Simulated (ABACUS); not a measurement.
# Electronic-structure run of Ni (part 2 of 2)

Continued. System: Ni (Fm-3m, 1 atom in the cell). Method: Kohn-Sham DFT of a periodic cell, LDA, PseudoDojo NC SR 0.4.1 LDA standard, spin-polarised (ABACUS 3.10.1); cutoff 1333.36 eV, 10×10×10 k-mesh, fermi-dirac of 0.05 eV, collinear spins. The structure derives from a Materials Project entry.

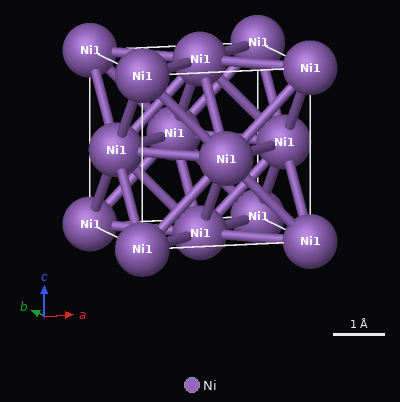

The structure as given in the input (ball-and-stick view of the cell 4 times as large as that of the calculation, set on its symmetry axes, seen slightly off an axis; atoms are numbered from 1 in the order of the input).

The program's output, continued:
```
----------------------------------------------------------
 E_KohnSham     -335.3177399024      -4562.2319031541
 E_Harris       -335.3143036080      -4562.1851499701
 E_Fermi        1.3956965187         18.9894253329
----------------------------------------------------------

 PW ALGORITHM --------------- ION=   1  ELEC=   6--------------------------------
          total magnetism (Bohr mag/cell) = 0.688222551562
       absolute magnetism (Bohr mag/cell) = 0.744097116522
                        nelec for spin up = 9.34411127578
                      nelec for spin down = 8.65588872422

 Density error is 2.37223861847e-07
                          Error Threshold = 4.24118706068e-09
----------------------------------------------------------
     Energy           Rydberg                 eV
----------------------------------------------------------
 E_KohnSham     -335.3177400445      -4562.2319050886
 E_Harris       -335.3206237905      -4562.2711404646
 E_Fermi        1.3957614507         18.9903087778
----------------------------------------------------------

 PW ALGORITHM --------------- ION=   1  ELEC=   7--------------------------------
          total magnetism (Bohr mag/cell) = 0.687926399006
       absolute magnetism (Bohr mag/cell) = 0.743977590661
                        nelec for spin up = 9.3439631995
                      nelec for spin down = 8.6560368005

 Density error is 1.1786908742e-08
                          Error Threshold = 1.31791034359e-09
----------------------------------------------------------
     Energy           Rydberg                 eV
----------------------------------------------------------
 E_KohnSham     -335.3177400613      -4562.2319053165
 E_Harris       -335.3188073907      -4562.2464270780
 E_Fermi        1.3957073116         18.9895721774
----------------------------------------------------------

 PW ALGORITHM --------------- ION=   1  ELEC=   8--------------------------------
          total magnetism (Bohr mag/cell) = 0.687927063514
       absolute magnetism (Bohr mag/cell) = 0.744119375328
                        nelec for spin up = 9.34396353176
                      nelec for spin down = 8.65603646824

 Density error is 1.37858150312e-09
                          Error Threshold = 6.54828263442e-11
----------------------------------------------------------
     Energy           Rydberg                 eV
----------------------------------------------------------
 E_KohnSham     -335.3177400635      -4562.2319053467
 E_KS(sigma->0) -335.3171956264      -4562.2244978992
 E_Harris       -335.3179314970      -4562.2345099328
 E_band         -19.6296374997       -267.0749196707
 E_one_elec     -158.0397432872      -2150.2410191632
 E_Hartree      91.2475658986        1241.4868248519
 E_xc           -42.3209428286       -575.8059672016
 E_Ewald        -226.2035309720      -3077.6569289389
 E_entropy(-TS) -0.0010888743        -0.0148148948
 E_descf        0.0000000000         0.0000000000
 E_exx          0.0000000000         0.0000000000
 E_Fermi        1.3957008407         18.9894841368
----------------------------------------------------------

 charge density convergence is achieved
 final etot is -4562.2319053 eV
 EFERMI = 18.989484137 eV
The vacuum level is 18.823908124 eV

 STATE ENERGY(eV) AND OCCUPATIONS    NSPIN == 2
SPIN UP :
 1/47 kpoint (Cartesian) = 0.0000 0.0000 0.0000 (303 pws)
       1       -83.8893     0.00100000
       2       -44.5686     0.00100000
       3       -44.5686     0.00100000
       4       -44.5686     0.00100000
       5        9.63576     0.00100000
       6        16.4441     0.00100000
       7        16.4441     0.00100000
       8        16.4441     0.00100000
       9        17.6852     0.00100000
      10        17.6852     0.00100000
      11        42.9132        0.00000
      12        46.9804        0.00000
      13        46.9804        0.00000
      14        46.9804        0.00000
      15        49.6324        0.00000
      16        49.6324        0.00000
      17        49.6324        0.00000
      18        53.2720        0.00000
      19        59.6949        0.00000
      20        59.6949        0.00000

 2/47 kpoint (Cartesian) = 0.028776 0.028776 0.028776 (293 pws)
       1       -83.8853     0.00800000
       2       -44.5933     0.00800000
       3       -44.5721     0.00800000
       4       -44.5721     0.00800000
       5        10.0352     0.00800000
       6        16.3405     0.00800000
       7        16.5317     0.00800000
       8        16.5317     0.00800000
       9        17.6507     0.00800000
      10        17.6507     0.00800000
      11        41.2111        0.00000
      12        44.3066        0.00000
      13        46.1738        0.00000
      14        46.1738        0.00000
      15        50.8413        0.00000
      16        50.8413        0.00000
      17        51.1022        0.00000
      18        56.3358        0.00000
      19        56.6401        0.00000
      20        56.6401        0.00000

 3/47 kpoint (Cartesian) = 0.057552 0.057552 0.057552 (289 pws)
       1       -83.8750     0.00800000
       2       -44.6577     0.00800000
       3       -44.5813     0.00800000
       4       -44.5813     0.00800000
       5        11.1641     0.00800000
       6        16.1352     0.00800000
       7        16.6743     0.00800000
       8        16.6743     0.00800000
       9        17.6622     0.00800000
      10        17.6622     0.00800000
      11        36.2311        0.00000
      12        43.5086        0.00000
      13        45.1506        0.00000
      14        45.1506        0.00000
      15        51.2714        0.00000
      16        51.3198        0.00000
      17        51.3198        0.00000
      18        55.5982        0.00000
      19        55.5982        0.00000
      20        61.3754        0.00000

 4/47 kpoint (Cartesian) = 0.086327 0.086327 0.086327 (285 pws)
       1       -83.8622     0.00800000
       2       -44.7369     0.00800000
       3       -44.5927     0.00800000
       4       -44.5927     0.00800000
       5        12.6895     0.00800000
       6        16.2085     0.00800000
       7        16.6393     0.00800000
       8        16.6393     0.00800000
       9        17.9203     0.00800000
      10        17.9203     0.00800000
      11        31.2557        0.00000
      12        42.5965        0.00000
      13        44.4725        0.00000
      14        44.4725        0.00000
      15        49.1765        0.00000
      16        49.1765        0.00000
      17        52.1029        0.00000
      18        58.6422        0.00000
      19        58.6422        0.00000
      20        63.7601        0.00000

 5/47 kpoint (Cartesian) = 0.11510 0.11510 0.11510 (282 pws)
       1       -83.8518     0.00800000
       2       -44.8006     0.00800000
       3       -44.6018     0.00800000
       4       -44.6018     0.00800000
       5        13.6861     0.00800000
       6        16.5100     0.00800000
       7        16.5100     0.00800000
       8        17.3393     0.00800000
       9        18.2590     0.00800000
      10        18.2590     0.00800000
      11        27.0059    1.87532e-72
      12        41.7645        0.00000
      13        44.1365        0.00000
      14        44.1365        0.00000
      15        47.4201        0.00000
      16        47.4201        0.00000
      17        53.0687        0.00000
      18        62.8056        0.00000
      19        62.8056        0.00000
      20        66.5724        0.00000

 6/47 kpoint (Cartesian) = 0.14388 0.14388 0.14388 (285 pws)
       1       -83.8479     0.00400000
       2       -44.8249     0.00400000
       3       -44.6053     0.00400000
       4       -44.6053     0.00400000
       5        13.8840     0.00400000
       6        16.4503     0.00400000
       7        16.4503     0.00400000
       8        18.4061     0.00399997
       9        18.4061     0.00399997
      10        18.5674     0.00399914
      11        24.8585    4.20802e-54
      12        41.4426        0.00000
      13        44.0510        0.00000
      14        44.0510        0.00000
      15        46.7687        0.00000
      16        46.7687        0.00000
      17        53.4621        0.00000
      18        66.3207        0.00000
      19        66.3207        0.00000
      20        68.4881        0.00000

[... levels at 88 further k points ...]

------------------------------------------------------------------------------------------
 TOTAL-FORCE (eV/Angstrom)
------------------------------------------------------------------------------------------
                       Ni1         0.0000000000         0.0000000000         0.0000000000
------------------------------------------------------------------------------------------

----------------------------------------------------------------
 TOTAL-STRESS (KBAR)
----------------------------------------------------------------
       -96.0166638427        -0.0000000000         0.0000000000
        -0.0000000000       -96.0166638427         0.0000000000
        -0.0000000000         0.0000000000       -96.0166638427
----------------------------------------------------------------
 TOTAL-PRESSURE: -96.016664 KBAR

 --------------------------------------------
 !FINAL_ETOT_IS -4562.2319053466617333 eV
 --------------------------------------------
```

Standard output:
```
ABACUS v3.10.1

               Atomic-orbital Based Ab-initio Computation at UStc

 dft_functional readin is: pz
 dft_functional in pseudopot file is: SLA PW NOGXNOGC
 Please make sure this is what you need

%%%%%%%%%%%%%%%%%%%%%%%%%%%%%%%%%%%%%%%%%%%%%%%%%%%%%%%%%%%%%%%%%%%%%%%%%%%%%%%%%%%%%%%%%%%%%%%%%%%%%%%%%
 Warning: the number of valence electrons in pseudopotential > 10 for Ni: [Ar] 3d8 4s2
 Pseudopotentials with additional electrons can yield (more) accurate outcomes, but may be less efficient.
 If you're confident that your chosen pseudopotential is appropriate, you can safely ignore this warning.
%%%%%%%%%%%%%%%%%%%%%%%%%%%%%%%%%%%%%%%%%%%%%%%%%%%%%%%%%%%%%%%%%%%%%%%%%%%%%%%%%%%%%%%%%%%%%%%%%%%%%%%%%

 UNIFORM GRID DIM        : 30 * 30 * 30
 UNIFORM GRID DIM(BIG)   : 30 * 30 * 30
 ---------------------------------------------------------
 Self-consistent calculations for electrons
 ---------------------------------------------------------
 SPIN    KPOINTS         PROCESSORS  THREADS
 2       94              4           4
 ---------------------------------------------------------
 Use plane wave basis
 ---------------------------------------------------------
 ELEMENT NATOM       XC
 Ni      1
 ---------------------------------------------------------
 Initial plane wave basis and FFT box
 ---------------------------------------------------------
 -------------------------------------------
 SELF-CONSISTENT :
 -------------------------------------------
 START CHARGE      : atomic
 ITER      TMAG       AMAG        ETOT/eV          EDIFF/eV         DRHO
 DA1      7.23e-01   7.51e-01  -4.56222322e+03   0.00000000e+00   5.9051e-03
 DA2      6.62e-01   7.33e-01  -4.56223233e+03  -9.10756765e-03   1.5968e-03
 DA3      6.83e-01   7.39e-01  -4.56223149e+03   8.34871026e-04   2.8062e-04
 DA4      6.91e-01   7.45e-01  -4.56223189e+03  -3.91710788e-04   1.1773e-05
 DA5      6.88e-01   7.45e-01  -4.56223190e+03  -1.75745244e-05   7.6341e-07
 DA6      6.88e-01   7.44e-01  -4.56223191e+03  -1.93454089e-06   2.3722e-07
 DA7      6.88e-01   7.44e-01  -4.56223191e+03  -2.27877564e-07   1.1787e-08
 DA8      6.88e-01   7.44e-01  -4.56223191e+03  -3.01569675e-08   1.3786e-09
----------------------------------------------------------------
 TOTAL-STRESS (KBAR)
----------------------------------------------------------------
       -96.0166638427        -0.0000000000         0.0000000000
        -0.0000000000       -96.0166638427         0.0000000000
        -0.0000000000         0.0000000000       -96.0166638427
----------------------------------------------------------------
 TOTAL-PRESSURE: -96.016664 KBAR
```

This output came from the following input.

Input file:
```python
"""ABACUS run from a structure file: ASE reads it, the script writes STRU, KPT and INPUT."""
import re
import subprocess
from ase.io import read
from ase.units import Bohr

atoms = read("Ni.xyz")
atoms = atoms[(-atoms.numbers).argsort(kind="stable")]  # ABACUS lists atoms element by element
pseudo = {'Ni': 'Ni.upf'}
orbital = {}
magmoms = [1.0]
kmesh = [10, 10, 10]
params = {
    'suffix': 'Ni',
    'calculation': 'scf',
    'basis_type': 'pw',
    'pseudo_dir': './',
    'symmetry': 1,
    'dft_functional': 'pz',
    'ecutwfc': 98,
    'pseudo_rcut': 10,
    'nspin': 2,
    'nbands': 20,
    'ks_solver': 'dav',
    'smearing_method': 'fd',
    'smearing_sigma': 0.00367493,
    'scf_thr': 1e-08,
    'scf_nmax': 100,
    'mixing_type': 'broyden',
    'mixing_beta': 0.4,
    'cal_force': 1,
    'cal_stress': 1,
    'out_chg': 1,
    'out_pot': 2,
    'out_elf': 1,
}

symbols = atoms.get_chemical_symbols()
elements = list(dict.fromkeys(symbols))
lines = ["ATOMIC_SPECIES"] + [f"{e} {atoms.get_masses()[symbols.index(e)]:.4f} {pseudo[e]}" for e in elements]
if orbital:
    lines += ["", "NUMERICAL_ORBITAL"] + [orbital[e] for e in elements]
lines += ["", "LATTICE_CONSTANT", f"{1 / Bohr:.10f}", "", "LATTICE_VECTORS"]
lines += [" ".join(f"{x:.10f}" for x in v) for v in atoms.cell]
lines += ["", "ATOMIC_POSITIONS", "Direct"]
for e in elements:
    lines += ["", e, "0.0", str(symbols.count(e))]
    for i, p in enumerate(atoms.get_scaled_positions(wrap=False)):
        if symbols[i] == e:
            mag = "" if magmoms is None else " mag " + " ".join(str(x) for x in (magmoms[i] if isinstance(magmoms[i], list) else [magmoms[i]]))
            lines.append(" ".join(f"{x:.10f}" for x in p) + " 1 1 1" + mag)
open("STRU", "w").write("\n".join(lines) + "\n")
open("KPT", "w").write("K_POINTS\n0\nGamma\n%d %d %d 0 0 0\n" % tuple(kmesh))
open("INPUT", "w").write("INPUT_PARAMETERS\n" + "".join(f"{k:<20s}{v}\n" for k, v in params.items()))

done = subprocess.run(['mpirun', '-np', '4', 'abacus'])
if done.returncode:
    raise SystemExit(done.returncode)
log = open("OUT.Ni/running_scf.log").read()
print("final energy (eV):", re.findall(r"FINAL_ETOT_IS (\S+)", log))
```

File Ni.xyz:
```
1
Lattice="0.0000000000 1.7375729330 1.7375729330 1.7375729330 0.0000000000 1.7375729330 1.7375729330 1.7375729330 0.0000000000" Properties=species:S:1:pos:R:3 pbc="T T T"
Ni     0.0000000000      0.0000000000      0.0000000000
```

File INPUT:
```
INPUT_PARAMETERS
suffix              Ni
calculation         scf
basis_type          pw
pseudo_dir          ./
symmetry            1
dft_functional      pz
ecutwfc             98
pseudo_rcut         10
nspin               2
nbands              20
ks_solver           dav
smearing_method     fd
smearing_sigma      0.00367493
scf_thr             1e-08
scf_nmax            100
mixing_type         broyden
mixing_beta         0.4
cal_force           1
cal_stress          1
out_chg             1
out_pot             2
out_elf             1
```

File STRU:
```
ATOMIC_SPECIES
Ni 58.6934 Ni.upf

LATTICE_CONSTANT
1.8897261258

LATTICE_VECTORS
0.0000000000 1.7375729330 1.7375729330
1.7375729330 0.0000000000 1.7375729330
1.7375729330 1.7375729330 0.0000000000

ATOMIC_POSITIONS
Direct

Ni
0.0
1
0.0000000000 0.0000000000 -0.0000000000 1 1 1 mag 1.0
```

File KPT:
```
K_POINTS
0
Gamma
10 10 10 0 0 0
```

Launched with:
```bash
OMP_NUM_THREADS=1 python run_abacus.py > log
```

Key numbers:

| quantity | value |
| --- | --- |
| outcome | converged |
| space group (tolerance 0.01 Å) | Fm-3m (225) |
| electrons treated | 18 |
| free energy | −4562.2319 eV |
| Fermi energy of the self-consistent step | 18.989 eV |
| gap on the k-point mesh | none (metallic) |
| net moment of the cell | 0.69 μB |
| integrated absolute moment | 0.74 μB |
| pressure | −9.60 GPa |
| largest force (length of the vector) | under 0.001 eV/Å |
| hardware | 4 threads of Intel Xeon (Sapphire Rapids), 16 GiB of memory available, shared host |

The cell is under a tension of 9.6 GPa at this level, so it is not at its volume of zero pressure.
